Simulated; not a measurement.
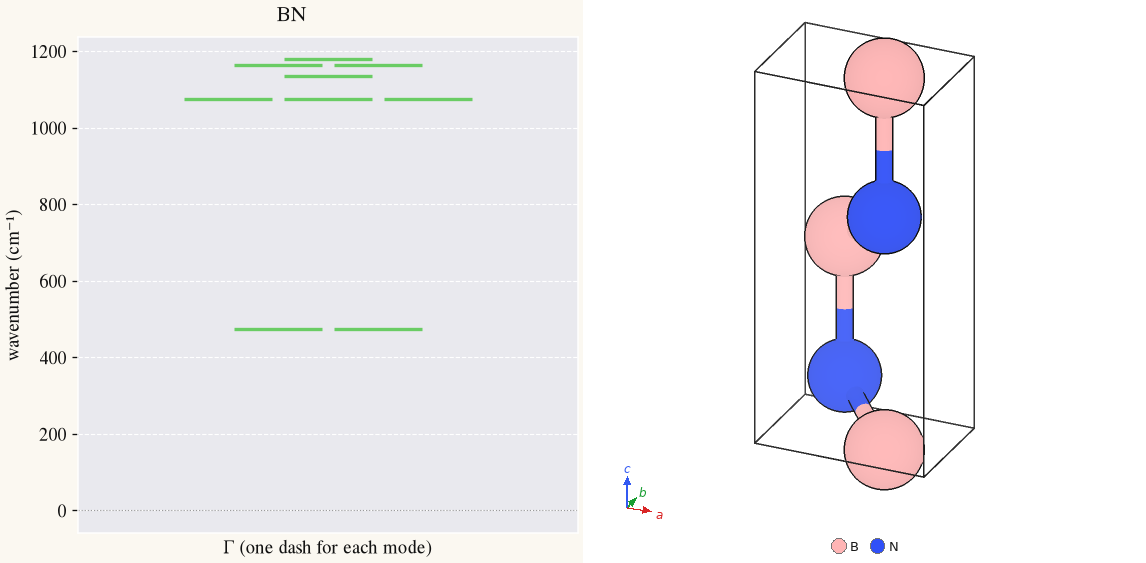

Plotted: zone-centre optical phonon frequencies (the three acoustic modes are left out) for BN, space group P6_3mc (No. 186). The conventional cell is drawn beside the plot.

The given structure:
```yaml
crystal:
  lattice:
    - [2.47464, 0.00000, 0.00000]
    - [-1.23732, 2.14310, 0.00000]
    - [0.00000, 0.00000, 4.09650]
  atoms:
    - { symbol: B, position: [0.66667, 0.33333, 0.99944] }
    - { symbol: B, position: [0.33333, 0.66667, 0.49944] }
    - { symbol: N, position: [0.66667, 0.33333, 0.62556] }
    - { symbol: N, position: [0.33333, 0.66667, 0.12556] }
```

Method: harmonic phonon frequencies at the zone centre with atoms at rest in the given cell, without the long-range term of polar modes, the three translations left out, imaginary frequencies are negative; plane waves with PAW datasets, Γ-centred k mesh. Level: PBEsol, no spin polarisation.

```
      setting            value
  wave cutoff           420 eV
       k mesh          12×12×6
  occupations            fixed
     pressure           35 GPa
phonon method  linear response
```

This calculation gives: highest mode 1178.9 cm⁻¹ and lowest optical mode 474.3 cm⁻¹.

Now the cell is expanded by 6.3 % in volume, to 5.77 Å³/atom, with shape and atoms relaxed (pressure 7 GPa against 35). How do these quantities change?

The highest mode falls from 1178.9 to 1129.9 cm⁻¹ (−4.2 %) and the lowest optical mode falls from 474.3 to 470.1 cm⁻¹ (−0.9 %). The shift of the highest mode amounts to a Grüneisen parameter of 0.69.

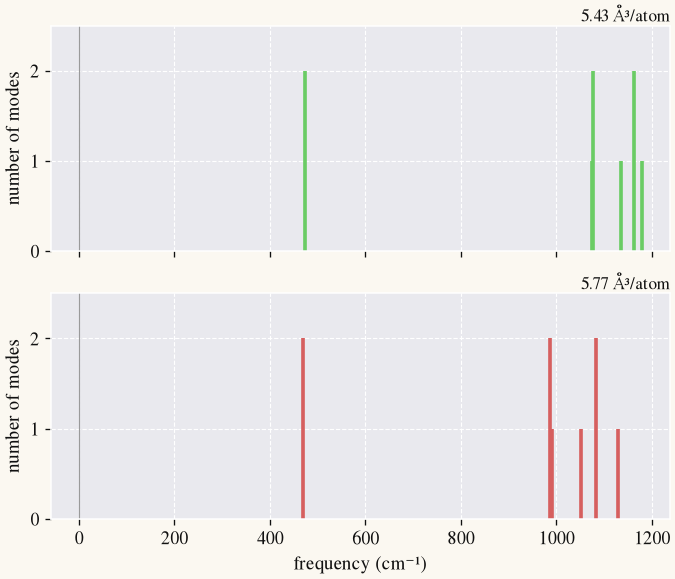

The two results together.

Of two timed runs behind this (PBEsol phonon), the shorter took 73 s of wall time and the longer 74 s, on one thread of Arm Neoverse V2. Launch command: `dft run input.yaml --threads 1 --pin off --max-ram 3072MiB --backend cpu --events-out ev --progress --plain --runs-dir out`. The hosts were shared with other jobs. The program was a development build.
